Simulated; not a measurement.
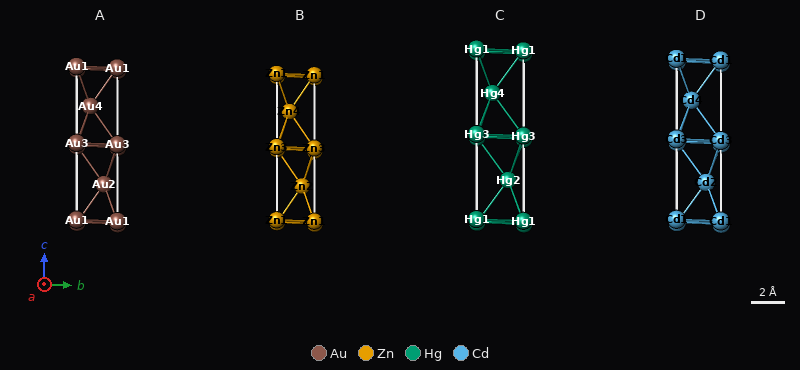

One structure type (space group P6_3/mmc for the parent) with different elements on its sites, each relaxed in cell and atoms to zero pressure (within 0.1 GPa). A ball-and-stick model of the cell of the calculation, seen from a free direction.

All numbers below come from DFT PBE+D3(BJ), scalar-relativistic, plane waves, PAW. Settings: plane-wave cutoff 420 eV; occupations gaussian; smearing width 0.1 eV; no spin polarisation. The k-mesh is chosen for each cell (18×18×6, 15×15×4).

> Give the formulas, and rank the crystals by volume per atom, smallest first.

B = Zn (14.2 Å³), A = Au (17.3 Å³), D = Cd (21.3 Å³), C = Hg (25.5 Å³).

Timing: 4 of the runs behind this (PBE+D3(BJ) cell relaxation) took 24 to 97 s of wall time each, on one thread of Arm Neoverse V1 or Intel Xeon 6975P-C (Granite Rapids). Shared hosts; development build.
